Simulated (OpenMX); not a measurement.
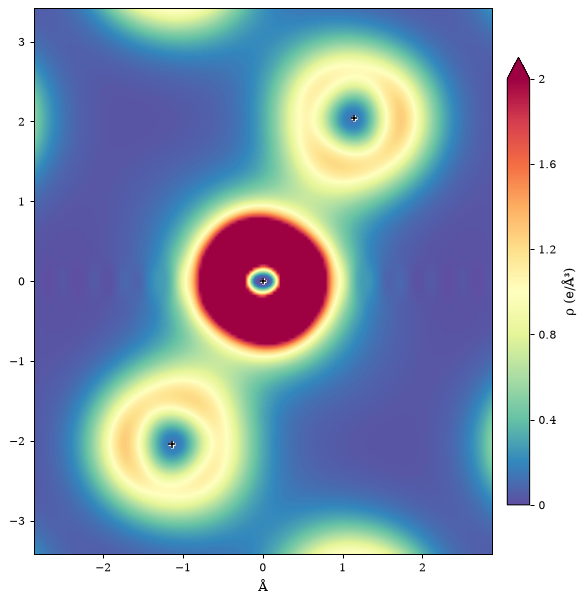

The valence charge density (pseudo) on a plane through atoms (crosses mark nuclei in the plane).

The calculation used Kohn-Sham DFT of a periodic cell, PBE, OpenMX 2013 PBE set in OpenMX.

Candidates:
A. TiSi, a = 3.69 Å, b = 3.51 Å, c = 4.16 Å, α = 90.00°, β = 90.00°, γ = 90.00°. Space group Amm2; a cell that goes back to a database of computed crystals (as listed there, or changed since), not necessarily the ambient phase; computed pressure about 15 GPa in this cell.
B. PtS₂, a = 3.54 Å, b = 3.54 Å, c = 5.04 Å, α = 90.00°, β = 90.00°, γ = 120.00°. Space group P-3m1; not relaxed (largest force 1.6 eV/Å); computed pressure about 14 GPa in this cell.
C. Ge, a = 2.85 Å, b = 4.97 Å, c = 4.53 Å, α = 90.00°, β = 90.00°, γ = 90.00°. Space group Cmcm; a cell that goes back to a database of computed crystals (as listed there, or changed since), not necessarily the ambient phase; computed pressure about 20 GPa in this cell.

Which candidate gave the map?

Answer. Candidate B: PtS₂ on the (110) plane of the conventional cell, which holds Pt and S. Pt–S (2.34 Å): ρ at the midpoint is about 0.7 e/Å³.

Time and hardware: 3 timed runs behind this (PBE single point; inputs of 2 to 3 atoms) took 53 s to 2.4 min of wall time each, on one thread of Arm Neoverse V2. Launch command of the longest: `openmx PtS2.dat -nt 1 > PtS2.std`. The hosts were shared with other jobs.
